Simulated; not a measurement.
```xyz
15
Lattice="3.1476 0.0000 0.0000 -1.5738 6.4349 0.0000 0.0000 0.0000 28.0505" Properties=species:S:1:pos:R:3 pbc="T T T"
S     1.5738    5.9116    6.8957
W     1.5738    0.3373    8.3563
S     1.5738    2.2268    9.7021
S    -0.0001    5.4880   10.2177
W     0.0000    0.8091   10.8867
S     0.0000    2.6303   12.4365
S     1.5738    5.9639   12.9218
W     1.5738    1.2170   13.5787
S     1.5737    3.0418   15.1341
S    -0.0001    6.3773   15.6104
W     0.0000    1.6288   16.2617
S     0.0000    3.5037   17.8643
S    -0.0001    0.3360   18.3624
W     1.5738    2.0446   18.9038
S     1.5744    2.3782   20.9981
```

Computed with DFT PBEsol, scalar-relativistic, plane waves, PAW.

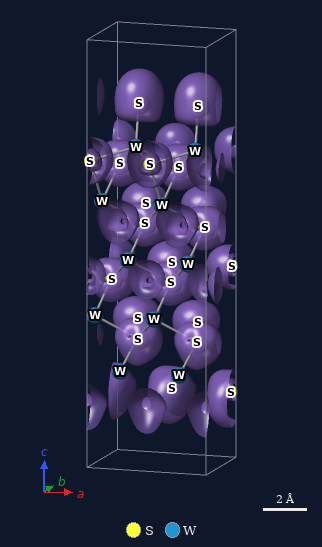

WS2 (slab). Isosurface of the ELF at 0.7 (purple), seen slightly off an axis. Core shells and regions of very low density are left out. Sticks mark near contacts.

In a PAW calculation such maps are meaningful between the atoms, not at the nuclei.

**Where are the electrons localised?**

The ELF exceeds this value in one ring or bowl of non-bonding electrons around S and nine regions wrapped around S (the valence shell of each), counted in one cell of 15 atoms. Counts are for one cell; the picture repeats the cell along the surface.

Values along some short contacts:
W–S (2.12 Å): the ELF peaks at about 0.80 in the valence shell of S, 0.7 Å from its nucleus, and is about 0.45 at the midpoint. W–S (2.26 Å): the ELF peaks at about 0.85 in the valence shell of S, 0.8 Å from its nucleus, and is about 0.50 at the midpoint.

**Metal or insulator at this level of theory?**

It is metallic or semimetallic at this level of theory: no gap opens.

The PBEsol relaxation behind this (15 atoms in its input) took 5.9 min of wall time on 2 threads of Intel Xeon 6975P-C (Granite Rapids), with a peak memory of 1.4 GiB. Launch command: `dft run input.yaml --threads 2 --pin off --max-ram 5120MiB --backend cpu --events-out ev --progress --plain --runs-dir out`. The host was shared with other jobs. The program was a development build.
